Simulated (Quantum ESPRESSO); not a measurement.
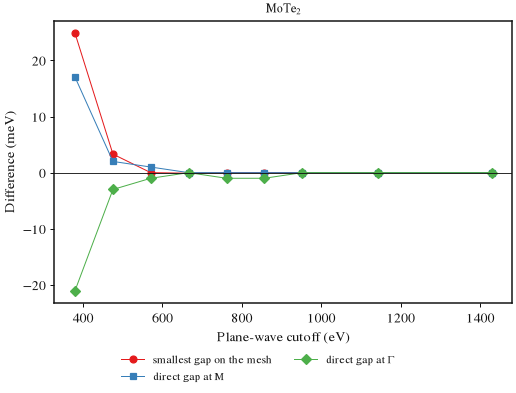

Gaps of MoTe$_{2}$, space group P1 (No. 1), 6 atoms in the cell, atoms moved at random, drawn with an rms of 0.1 Å (a = 3.52 Å, b = 3.52 Å, c = 13.97 Å, α = 90.00°, β = 90.00°, γ = 120.00°) as the plane-wave cutoff is raised, all else fixed. The plot shows differences from the last run. In reduced coordinates of the cell that was run, M is (0.5, 0, 0). Method: PBE, SG15 PBE 1.2, no spin polarisation, no spin-orbit coupling, 4×4×1 k mesh, cold smearing of 0.1 eV (Quantum ESPRESSO).

Which plane-wave cutoff is enough for 10 meV?

The smallest gap on the mesh starts +25 meV from the last run and stays within 10 meV of it from 476.2 eV on. The direct gap at M starts +17 meV from the last run and stays within 10 meV of it from 476.2 eV on. The direct gap at Γ starts −21 meV from the last run and stays within 10 meV of it from 476.2 eV on.

| plane-wave cutoff | smallest gap on the mesh (eV) | direct gap at M (eV) | direct gap at Γ (eV) |
| --- | --- | --- | --- |
| 381 eV | 0.944 | 1.580 | 2.640 |
| 476.2 eV | 0.923 | 1.565 | 2.658 |
| 571.4 eV | 0.920 | 1.564 | 2.660 |
| 666.7 eV | 0.919 | 1.563 | 2.661 |
| 761.9 eV | 0.920 | 1.563 | 2.660 |
| 857.2 eV | 0.920 | 1.563 | 2.660 |
| 952.4 eV | 0.920 | 1.563 | 2.661 |
| 1143 eV | 0.920 | 1.563 | 2.661 |
| 1429 eV | 0.920 | 1.563 | 2.661 |

The k mesh is coarse (spacing up to 0.52 Å⁻¹), so the values aren't converged. This smearing can shift energies of a crystal with a gap. Spin-orbit coupling is left out, which matters for Te and Mo. LDA, GGA and most meta-GGA functionals understate gaps.

Timing: 9 timed runs behind this (PBE single point; inputs of 6 atoms) needed 41 s to 5.7 min of wall time each (median 1.8 min), on one thread of Arm Neoverse V1. Launch command: `OMP_NUM_THREADS=1 pw.x -in pw.in > pw.out`. The hosts were shared with other jobs. The version of Quantum ESPRESSO was 7.5.
